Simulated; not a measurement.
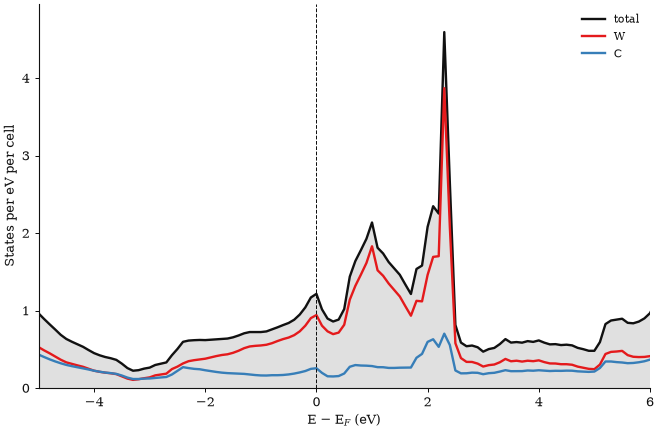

Density of states. Energies are counted from the Fermi level. The partial curves are projected on Löwdin-orthogonalised atomic shells.

System: rocksalt WC, space group Fm-3m, 2 atoms in the primitive cell; cubic a = 4.385 Å.

Method: LDA, W d U = 1 eV, built-in PAW, no spin polarisation, no spin-orbit coupling, 10×10×10 k mesh in the self-consistent step, 420 eV cutoff, Fermi-Dirac smearing of 0.05 eV.

What is the density of states at the Fermi level?

Answer. It is a metal. The density of states at the Fermi level is about 1.1 per eV and cell (mean within 0.25 eV), or 0.53 per atom.

What carries the states at the Fermi level?

Answer. By projected weight, the states within 0.3 eV of the Fermi level are W (80 %) and C (20 %).

The density of states comes from the program's own step for it, whose mesh and broadening can differ from those of the self-consistent step. Spin-orbit coupling is left out, which matters for W. The PAW data sets were made with another functional. The cell is at −16 GPa in this functional. The usual form of WC is hexagonal.

Timing: a run of the calculation behind this (2 atoms in its input) needed 2 s of wall time on 2 threads of Arm Neoverse V2, with a peak memory of 0.28 GiB. The command was `dft run input.yaml --threads 2 --pin off --max-ram 5632MiB --backend cpu --events-out ev --progress --plain --runs-dir out`. The host was shared with other jobs. The program was a development build.
